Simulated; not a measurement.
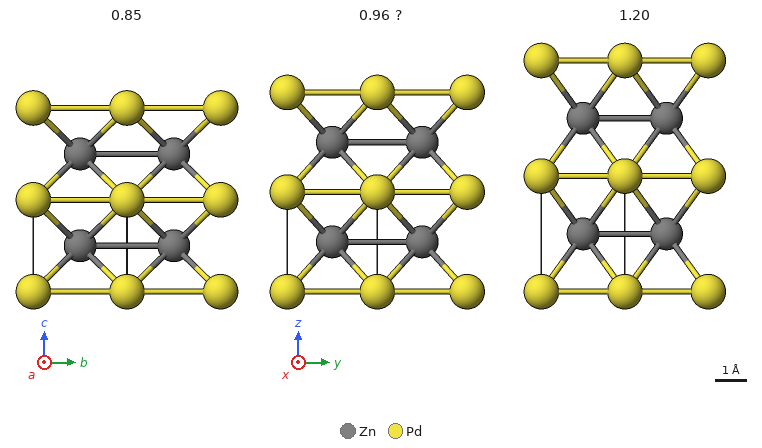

A scan of crystalline ZnPd (P4/mmm): the ratio of the cell's length along z to its lengths across, counted as 1 for the reference, is changed at fixed volume (a c/a path), with the atoms kept at their fractional coordinates. x, y and z are the Cartesian axes of the input. Style: ball-and-stick. Shown: the cell of the calculation, repeated 2 × 2 × 2 with one cell outlined, along the a axis.

These are results of DFT PBE, scalar-relativistic, plane waves, PAW, not measurements. Set-up: plane-wave cutoff 420 eV; k-point mesh 18 × 18 × 16; occupations gaussian; smearing width 0.15 eV; no spin polarisation. Energies (free energies at the smearing named) are counted from the cell as listed in its source, which wasn't relaxed.

```
axial ratio over its reference value  ΔE (meV/atom)
                                0.85           11.9
                                0.92            8.7
                                0.96              ?
                                1.00            0.0
                                1.10           11.8
                                1.20           57.8
```

> Estimate the missing energy from the other rows, and compare with the calculation.

A straight line between the two neighbours gives 4.4 meV/atom. A cubic through the four nearest rows (0.85, 0.92, 1.00, 1.10) gives, with Lagrange weights, (−0.0853)(11.9) + (0.6111)(8.7) + (0.5133)(0.0) + (−0.0391)(11.8) = 3.8 meV/atom. The calculation gives 3.3 meV/atom, so the cubic is 0.5 meV/atom too high and the straight line 1.1 meV/atom too high, as the curve bends upwards here.

The whole profile:

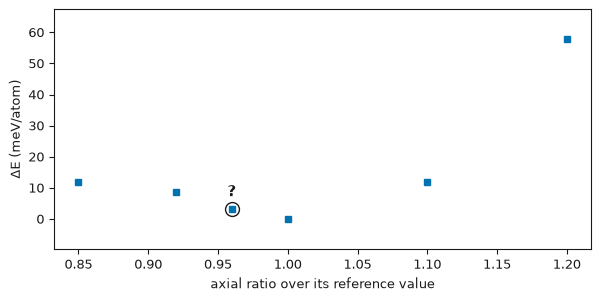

Timing: 6 of the runs behind this (PBE single point; inputs of 2 atoms) needed 7.4 to 8.5 s of wall time each (median 7.7 s), on one thread (processor not recorded). The program was a development build.
